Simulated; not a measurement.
The coordinates of a crystal:

```xyz
6
Lattice="3.1178 0.0000 0.0000 -1.5589 2.7001 0.0000 0.0000 0.0000 12.1298" Properties=species:S:1:pos:R:3 pbc="T T T"
Mo    1.5589    0.9000    3.0324
Mo    0.0000    1.8001    9.0973
S     0.0000    1.8001    4.6085
S     1.5589    0.9000   10.6734
S     0.0000    1.8001    1.4564
S     1.5589    0.9000    7.5213
```

Q: What crystal do these data define?

A: Chemical formula MoS2. Space group: P6_3/mmc (No. 194). Lattice: primitive hexagonal. It belongs to the family called 2H molybdenite (MoS₂) type. Cell content 2 Mo, 4 S; Z = 2. The polyhedra are MoS6 trigonal prisms; they share edges. Each Mo has six S in a trigonal prismatic arrangement at 2.39 Å. Around each S lie three Mo in a trigonal pyramidal arrangement at 2.39 Å. Some metal-metal contacts may not be counted. The contacts within bonding distance build MoS2 layers parallel to (001).

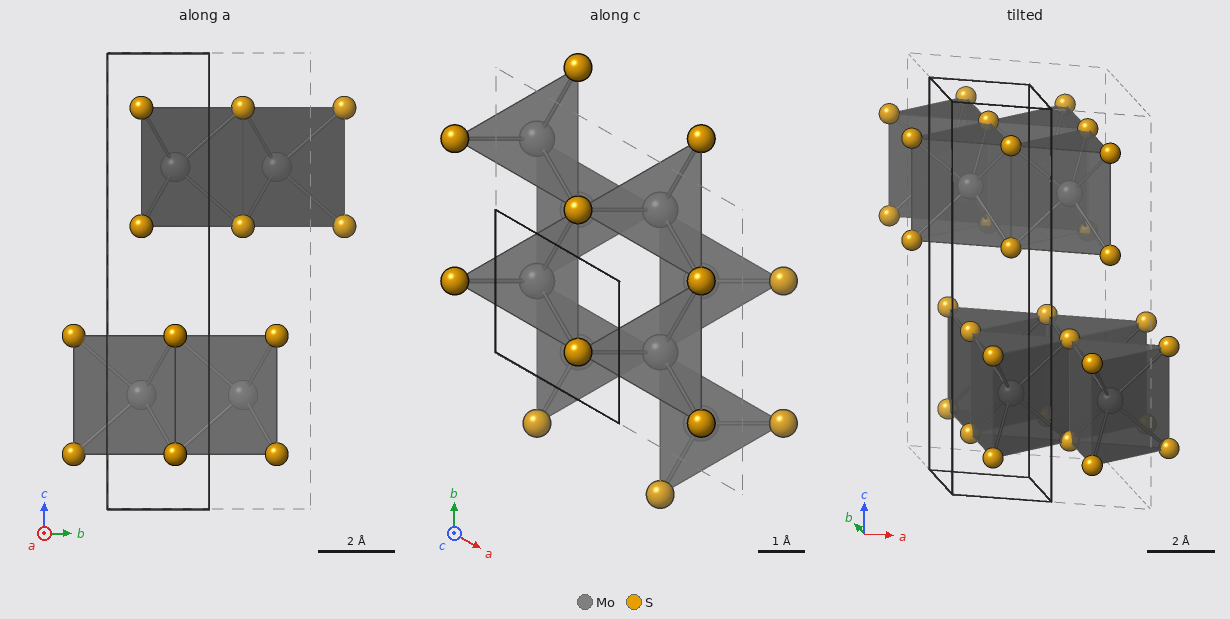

Polyhedral drawing of the structure, looking along the a axis, along the c axis and slightly off an axis. The solid box is one conventional unit cell, and 2×2×1 cells are shown. Some neighbours outside the box are added. Colours: molybdenum grey, sulfur orange.

Origin of the cell: a structure listed in the Materials Project. Later steps of the study changed the cell or its atoms. The program was used for an electronic-structure calculation on it.

Time and hardware: the run behind this (6 atoms in its input) took 12 s (wall time) on one thread of Intel Xeon 6975P-C (Granite Rapids), with a peak memory of 0.52 GiB. Command: `dft run input.yaml --threads 1 --pin off --max-ram 2560MiB --backend cpu --events-out ev --progress --plain --runs-dir out`. The host was shared, so the time is rough. The program was a development build.
